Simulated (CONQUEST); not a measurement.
## Energy of GeSe along an even scaling of the cell

System: GeSe (8 atoms in the cell).
Method: Kohn-Sham DFT of a periodic cell, PBEsol, PseudoDojo NC PBEsol, no spin polarisation (CONQUEST 1.3).

The 7 runs differ only in the geometry, by an even scaling of the cell at fixed fractional positions. The structure derives from an entry of the Crystallography Open Database.

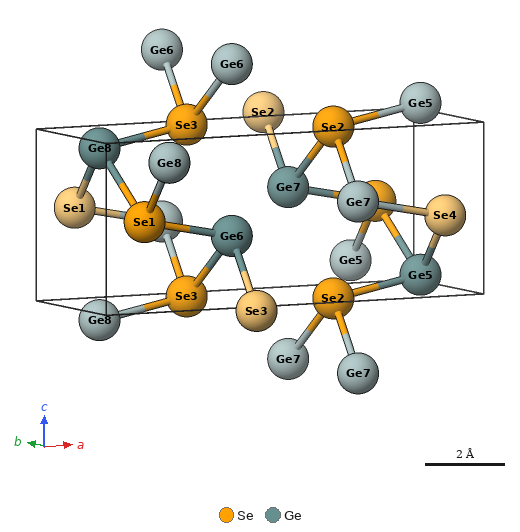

Figure 1. The structure of run 4 (ball-and-stick view of the cell of the calculation, set on other vectors, seen at an oblique angle; neighbours outside the cell are drawn fainter; atoms are numbered from 1 in the order of the input).

**Input of run 4**
```
IO.Title GeSe
IO.Coordinates coords.dat
IO.FractionalAtomicCoords T
IO.Iprint 2
IO.Iprint_init 1
General.NumberOfSpecies 2
General.PseudopotentialType hamann
AtomMove.TypeOfRun static
AtomMove.FullStress T
Grid.PointsAlongX 36
Grid.PointsAlongY 48
Grid.PointsAlongZ 108
DM.SolutionMethod diagon
Diag.MPMesh T
Diag.GammaCentred T
Diag.MPMeshX 7
Diag.MPMeshY 6
Diag.MPMeshZ 3
Diag.kT 0.00183747
minE.SCTolerance 1e-6
SC.MaxIters 100
IO.AtomChargeOutput T
%block ChemicalSpeciesLabel
1 78.960 Se
2 72.610 Ge
%endblock
```

Command:
```bash
Conquest
```

Lattice vectors (Å) and fractional positions of run 4:
```
   3.820000    0.000000    0.000000
   0.000000    4.380000    0.000000
   0.000000    0.000000   10.790000
Se  0.250000  0.503000  0.148000
Se  0.250000  0.997000  0.648000
Se  0.750000  0.003000  0.352000
Se  0.750000  0.497000  0.852000
Ge  0.250000  0.106000  0.879000
Ge  0.250000  0.394000  0.379000
Ge  0.750000  0.606000  0.621000
Ge  0.750000  0.894000  0.121000
```

Run 5 has the same physical settings and fractional positions; its lattice vectors (Å) are:
```
   3.845299    0.000000    0.000000
   0.000000    4.409007    0.000000
   0.000000    0.000000   10.861459
```

**Results, with one run withheld**

| run | volume per atom (Å³) | free energy per atom, from the lowest run given (meV) | pressure (GPa) | gap on the mesh (eV) |
| --- | --- | --- | --- | --- |
| 1 | 21.213 | 31.00 | 6.19 | 0.45 |
| 2 | 21.664 | 16.16 | 4.38 | 0.50 |
| 3 | 22.115 | 6.24 | 2.71 | 0.55 |
| 4 | 22.567 | 0.59 | 1.32 | 0.59 |
| 5 | 23.018 | ? | ? | ? |
| 6 | 23.469 | 0.00 | −1.00 | 0.68 |
| 7 | 23.921 | 4.39 | −2.17 | 0.71 |

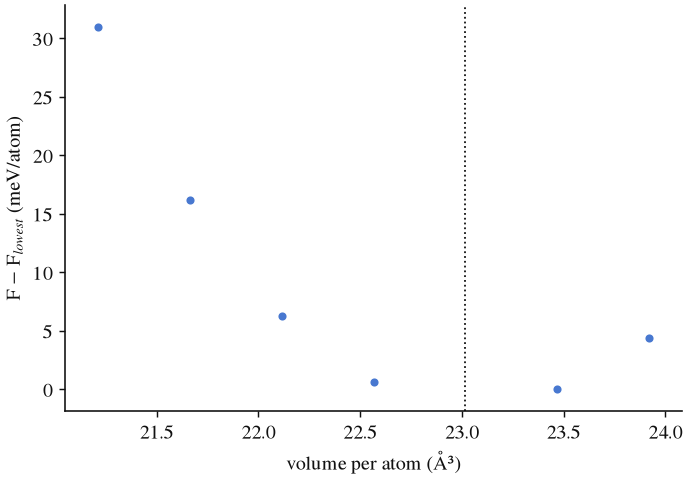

Figure 2. Free energy per atom of the runs given; the dotted line marks run 5.

What should run 5 give?

A cubic polynomial in V^(−2/3) (the Birch–Murnaghan form), fitted to the 6 runs given, misses them by at most 0.04 meV per atom. With x = V^(−2/3) − 0.12563 Å⁻², it reads F = 1.5645 + 2758.9 x + 6.5707e+05 x² + 3.7787e+06 x³ (meV per atom). At run 5 it gives −1.36 meV per atom, and the run itself gives −1.27. The slope of the fit gives a pressure −dF/dV of 0.07 GPa there, and the run prints 0.05 GPa. The fit has its minimum at 23.043 Å³ per atom, where V d²F/dV² gives 59.6 GPa. Cell shape and fractional positions are held, so this is the stiffness under even scaling; the relaxed bulk modulus wasn't computed and can be far lower in a crystal of layers, chains or molecules like this one. The gap on the mesh goes, without turning, from 0.45 eV in run 1 to 0.71 eV in run 7; run 5 has 0.63 eV. These are gaps of this functional on this mesh, which can miss the band edges; they aren't the measured gap.

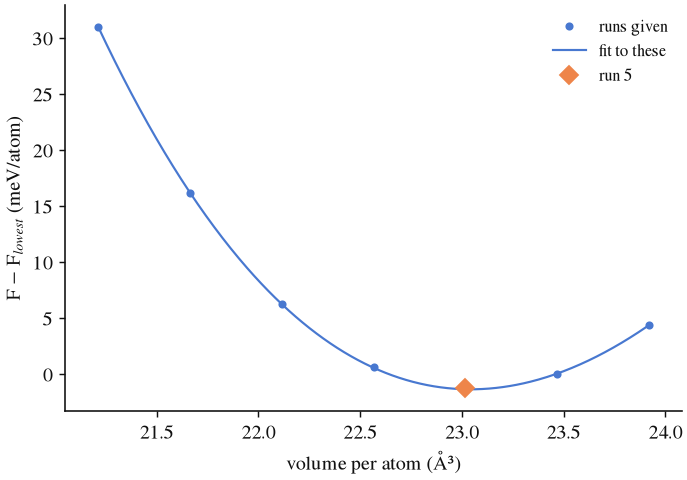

Figure 3. The fit and the withheld run.

**Some lines of the output (run 5)**
```
[...]
          DFT Total Energy                 :      -841.207657928915069 Ha
          Free Energy (E-TS)               :      -841.210445469881620 Ha
          DFT Total Energy                 :      -841.209319799804916 Ha
          Free Energy (E-TS)               :      -841.209990288394238 Ha
          DFT Total Energy                 :      -841.209905336281963 Ha
          Free Energy (E-TS)               :      -841.209966078269531 Ha
          DFT Total Energy                 :      -841.209950284410752 Ha
          Free Energy (E-TS)               :      -841.209961350850222 Ha
          DFT Total Energy                 :      -841.209959604625737 Ha
          Free Energy (E-TS)               :      -841.209961262503953 Ha
          DFT Total Energy                 :      -841.209959797227384 Ha
      | Free Energy as E-TS      =      -841.209961262503953 Ha
      |* DFT total energy        =      -841.209959797227384 Ha
    force: Average pressure:      0.05253089 GPa
```

Notes: With a small basis of atomic orbitals these values can differ much from converged plane-wave results.

Run times: 7 timed runs behind this (PBEsol equation of state) took 69 to 82 s of wall time each (median 76 s), on one thread of Intel Xeon 6975P-C (Granite Rapids). The hosts were shared with other jobs.
